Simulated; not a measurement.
System: GaSb.

Input

```
crystal:
  lattice:
    - [-2.81185, 2.81185, 1.60745]
    - [2.81185, -2.81185, 1.60745]
    - [2.81185, 2.81185, -1.60745]
  atoms:
    - { symbol: Ga, position: [0.25, 0.75, 0.5] }
    - { symbol: Sb, position: [0.0, 0.0, 0.0] }
basis:
  ecutwfc: 420
kpoints:
  mp_grid: { grid: [16, 16, 16] }
hamiltonian:
  xc: pbe
scf:
  occupations: { method: gaussian, width: 0.15 }
output:
  forces: true
  stress: true
  eigenvalues: true
  write_density: true
  write_potential: true
  elf: true
  volumetric_format: npy
```

Run with:

```sh
dft run input.yaml --threads 1 --pin off --max-ram 2048MiB --backend cpu --events-out ev --progress --plain --runs-dir out
```

Below, planes, directions and counts refer to the conventional cell (a = 5.62 Å, b = 5.62 Å, c = 3.21 Å, α = 90.00°, β = 90.00°, γ = 90.00°).

Space group I-4m2; a cell that goes back to a database of computed crystals (as listed there, or changed since), not necessarily the ambient phase; computed pressure about −2 GPa in this cell.

All numbers below come from DFT PBE, scalar-relativistic, plane waves, PAW.

### What can the converged valence pseudo-density and electron localisation function tell about the bonding?

Ga–Sb (2.92 Å): ρ is about 0.26 e/Å³ halfway; the ELF peaks at about 0.60 between the atoms.
Sb–Sb (3.21 Å): ρ at the midpoint is about 0.21 e/Å³; the ELF is about 0.45 at the midpoint.

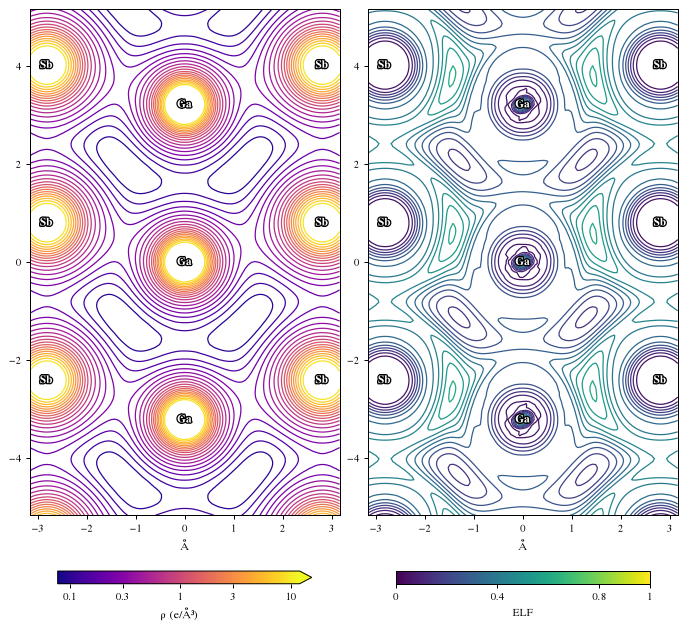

Computed valence pseudo-density and electron localisation function on the (010) plane of the conventional cell, in this order. 

The density is the valence pseudo-density of a PAW calculation; it isn't the true density close to the nuclei.

Timing: a run of the PBE single point behind this (2 atoms in its input) needed 12 s of wall time on one thread of AMD EPYC 9R45 (Zen 5), with a peak memory of 0.66 GiB. The host was shared, and the program was a development build.
